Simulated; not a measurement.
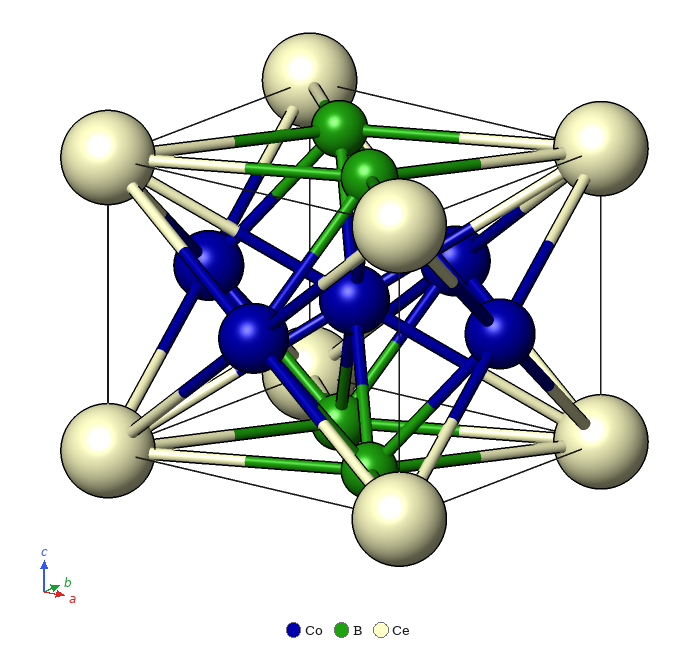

Shown here is a ball-and-stick view of the crystal, taken slightly off an axis. The frame is the conventional unit cell; atoms at its boundary are shown with their periodic copies.

Pairs joined by sticks: B–Ce up to 3.66 Å, B–Co up to 2.64 Å, Ce–Co up to 3.34 Å (cut-off distances).

Q: What ratio of elements does the structure have?

A: CeCo3B2. The cell holds 1 Ce, 3 Co, 2 B, counting shared atoms by their share.

Q: What lattice type does the structure have?

A: Primitive hexagonal.

Q: What is the Hermann-Mauguin symbol of the space group?

A: P6/mmm (No. 191), with Co on 3g, B on 2c and Ce on 1a.

Q: Which textbook structure type do you recognise?

A: CeCo₃B₂ type.

Q: Describe the connectivity.

A: The bonds build a three-dimensional framework.

Provenance: a structure as deposited in the Crystallography Open Database, scaled to 98.6 % of the listed volume. The atoms were relaxed in a fixed cell with the program, DFT, PAW plane waves, PBE+U.

At this level of theory the cell isn't at rest (compressed, at 23 GPa), so its distances can differ from those at equilibrium, the more so the softer the solid.

Run time: the run behind this (6 atoms in its input) took 2.4 min (wall time) on 2 threads of Arm Neoverse V2. The command was `dft run input.yaml --threads 2 --pin off --max-ram 4096MiB --backend cpu --events-out ev --progress --plain --runs-dir out`. The host was shared with other jobs. The program was a development build.
